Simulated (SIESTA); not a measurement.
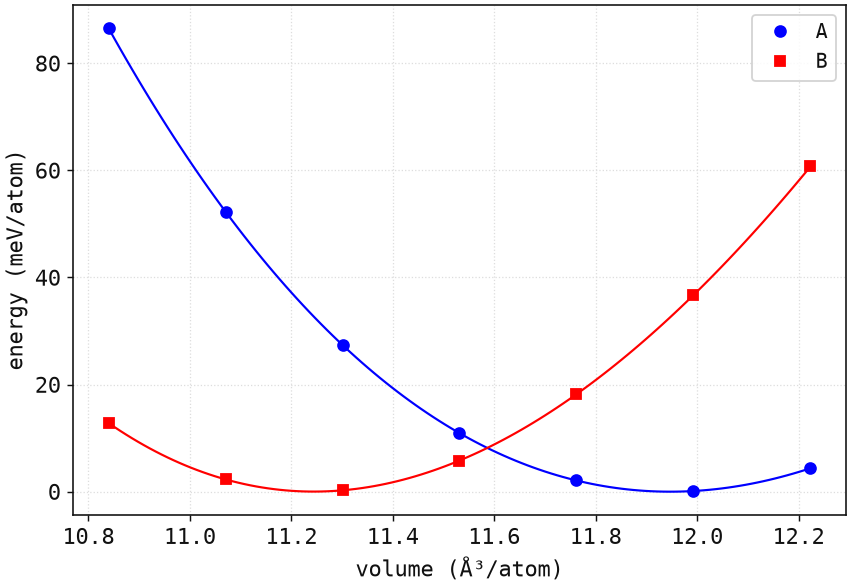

The figure compares two calculations of the energy against volume, each curve from its own zero. The first is for HfO₂, space group P2_1/c (No. 14).

The cell holds 12 atoms.

Calculation (SIESTA 5.4.2): DFT in numerical atomic orbitals with pseudopotentials, no spin polarisation; energies at scaled volumes of the given cell, shape and fractions fixed, counted from the fit's minimum, third-order Birch-Murnaghan fit. Level: PBE.

- k mesh: 5×5×5
- occupations: Fermi–Dirac
- smearing width: 0.05 eV
- potentials: PseudoDojo 0.4 standard, converted to PSML, two zetas on semicore shells
- program settings: basis DZP, mesh cutoff 800 Ry

In the second, the level changes from PBE to LDA. The second calculation uses k mesh 4×4×4.

> Which of A and B is the second calculation, and what did the change do?

B. The equilibrium volume falls from 11.95 to 11.24 Å³/atom (−5.9 %) and the bulk modulus rises from 228 to 264 GPa (+16 %). As usual, the local density approximation binds more tightly than this gradient-corrected functional.

For both, limits of the calculation: mulliken charges mean little with such far-reaching orbitals; short basis over semicore shells; the atomic fractions, and in a volume scan the shape, are frozen while scaling, which makes layered, chain and framework solids too stiff.

V0 and the bulk modulus come from third-order Birch–Murnaghan fits.

Wall times with 12 atoms in the input: LDA single point (7 runs), 2.6 to 3.1 min each; PBE single point (7 runs), 2.8 to 3.7 min each; LDA equation of state, 20 min; PBE equation of state, 22 min. They ran on one thread of Intel Xeon 6975P-C (Granite Rapids). The times give a sense of scale, and aren't a controlled comparison. The hosts were shared with other jobs.
